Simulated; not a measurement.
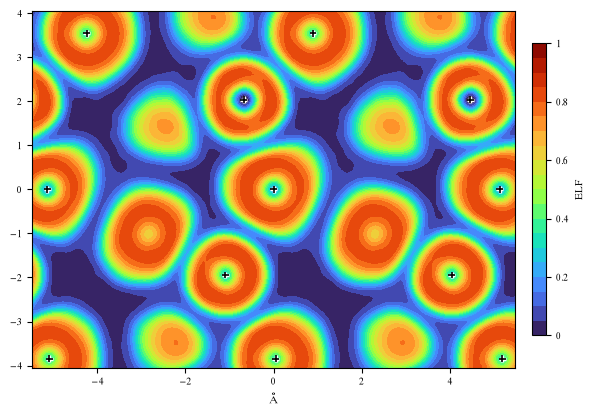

The ELF on a plane through atoms (crosses mark nuclei in the plane).

Method: DFT, PBE, plane-wave PAW, default files, scalar-relativistic.

Candidates:
A. MoS₂, a = 3.14 Å, b = 3.14 Å, c = 12.53 Å, α = 90.00°, β = 90.00°, γ = 120.00°. Space group P6₃/mmc; computed pressure about 4 GPa in this cell; the program warned that a starting moment wasn't kept; spin-polarised, but the moments vanished.
B. ZrO₂, a = 5.14 Å, b = 5.21 Å, c = 5.31 Å, α = 90.00°, β = 99.17°, γ = 90.00°. Space group P2₁/c; computed pressure about 6 GPa in this cell.

**Which system is this?**

Candidate B: ZrO₂ on the (011) plane of the conventional cell, which holds Zr and O. Zr–O (2.14 Å): the ELF peaks at about 0.85 in the valence shell of O, 0.6 Å from its nucleus, and drops to about 0.20 between the two atoms; no shared electron pair shows on this line. Zr–O (2.24 Å): the ELF peaks at about 0.85 in the valence shell of O, 0.6 Å from its nucleus, and drops to about 0.15 between the two atoms; no localised pair shows between them.

Of two timed runs behind this (inputs of 6 to 12 atoms), the shorter needed 54 s of wall time and the longer 63 s, on one thread of Arm Neoverse N1. The hosts were shared, so the times are rough. The program was a development build.
